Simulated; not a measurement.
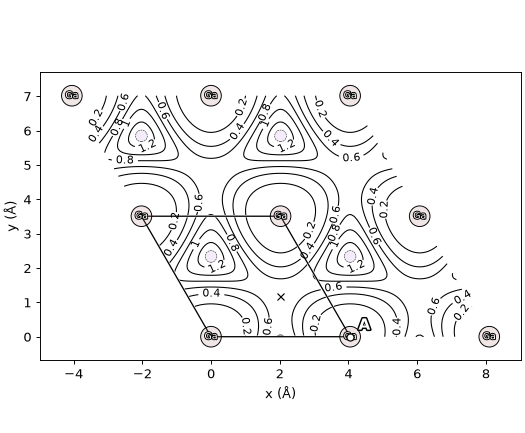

Cl on a GaAs(001) slab cut from the P6_3mc phase, its upper half relaxed before the scan (8 atoms of substrate and one adsorbate in a 1 × 1 cell). Cl is moved over the surface cell; relaxed at each place: the height of the adsorbate's atoms; substrate rigid; the origin of the map has the adsorbate above Ga8. Places are given modulo a cell vector. The map is drawn in real space over the plane of the surface. The grid has 9 × 9 points; 18 points were computed and 62 follow by symmetry. At 1 point there is no value. Energies: eV, counted from the lowest grid point. With one adsorbate in each 1 × 1 cell, its nearest image is 4.0 Å away, so neighbouring adsorbates interact. All numbers below come from an electronic-structure code, DFT PBE, scalar-relativistic, plane waves, PAW. Settings: cutoff 420 eV, k-mesh 9×9×1, gaussian smearing 0.05 eV, spin-polarised.

Drawn: contour lines labelled in eV, crosses at grid points without a value, labelled circles for the atoms of the top layer and small ones for the second layer, the outline of one cell of the 2 × 2 shown, the point A. Between grid points the surface is interpolated.

> What is the easiest way out of the well at A, and how high is the barrier?

The easiest path leads from the well at the top site over a surface Ga atom, (0/9, 0/9) of the cell vectors to its copy one period on. Its highest point lies about 0.7 eV above the bottom of the first well on the interpolated surface, at about (0.82, 0.41) of the cell vectors. This is the barrier on the constrained surface; relaxing the other coordinates would change it.

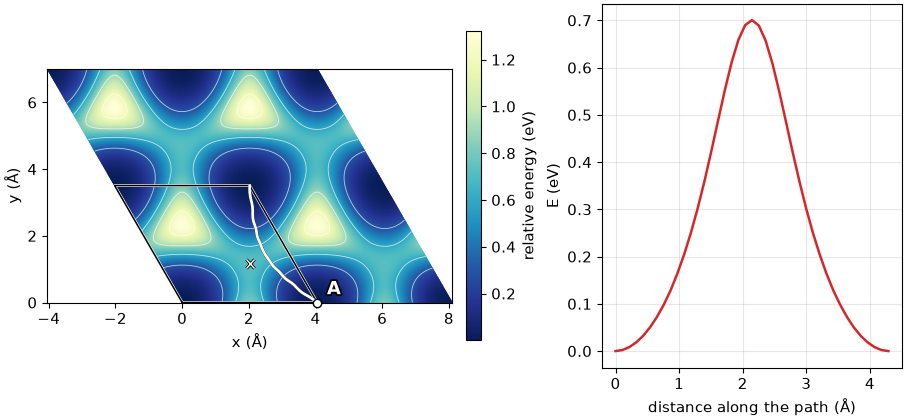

Drawn: a smooth colour map with a few white contour lines, crosses at grid points without a value, a line along the lowest path, the outline of one cell of the 2 × 2 shown, the energy along the path at the right. Between grid points the surface is interpolated.

PAW datasets: the set soft_1.

Timing: a run of the calculation behind this (9 atoms in its input) took 83 min (wall time) on 4 threads of Arm Neoverse V2. Command: `dft run input.yaml --threads 4 --pin off --max-ram 12288MiB --backend cpu --events-out ev --progress --plain --runs-dir out`. The host was shared with other jobs. The program was a development build.
